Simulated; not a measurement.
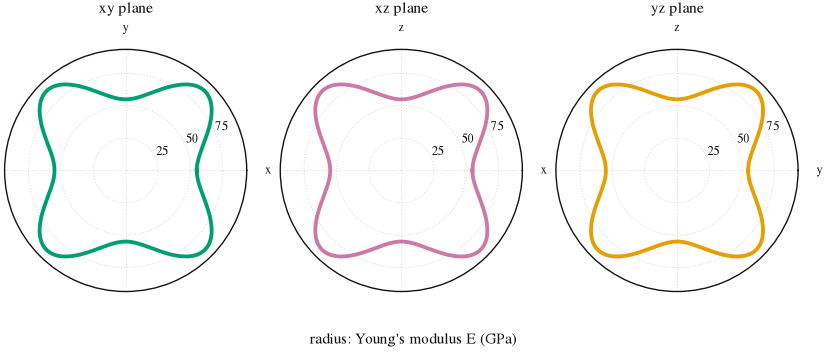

The plot gives the computed Young's modulus as a function of direction in the xy, xz and yz planes for InP, space group F-43m (No. 216).

The given structure:
```
CELL_PARAMETERS angstrom
0.00000 2.93507 2.93507
2.93507 0.00000 2.93507
2.93507 2.93507 0.00000
ATOMIC_POSITIONS crystal
In 0.00000 0.00000 0.00000
P 0.75000 0.75000 0.75000
```

Calculation: elastic stress-strain coefficients at zero temperature from small strains of the given cell, Voigt order xx yy zz yz xz xy, Cartesian axes of the cell vectors; plane waves with PAW datasets, Γ-centred k mesh. Level: PBE, no spin polarisation.

wave cutoff 420 eV; k mesh 10×10×10; occupations fixed; ions relaxed; strain amplitude 0.002.

This calculation gives: bulk modulus 73.2 GPa, shear modulus 31.4 GPa, least Young's modulus over all directions 54.9 GPa and largest 107.0 GPa.

Now the cell is compressed by 11.7 % in volume, to 22.32 Å³/atom. What happens?

The bulk modulus rises from 73.2 to 122.1 GPa (+67 %), the shear modulus falls from 31.4 to 27.1 GPa (−14 %), the least Young's modulus over all directions falls from 54.9 to 45.2 GPa (−18 %) and the largest hardly changes (107.0 and 105.7 GPa). The shift of the bulk modulus amounts to a pressure derivative K′ = −d ln K/d ln V of 4.10.

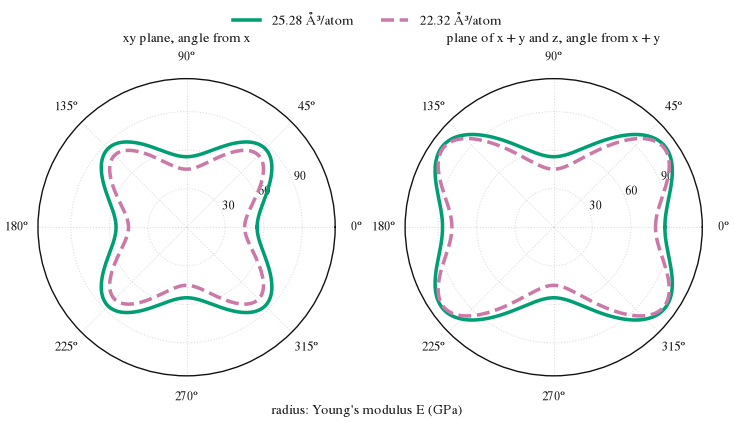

The two results together.

For 25.28 Å³/atom, limits of the calculation: a crossing between the sampled k points may be missed.

Timing: of two timed runs behind this (PBE elastic-constant; inputs of 2 atoms), the shorter took 1.8 min of wall time and the longer 1.9 min, on one thread of Arm Neoverse V2. Launch command: `dft run input.yaml --threads 1 --pin off --max-ram 3072MiB --backend cpu --events-out ev --progress --plain --runs-dir out`. The hosts were shared, and the program was a development build.
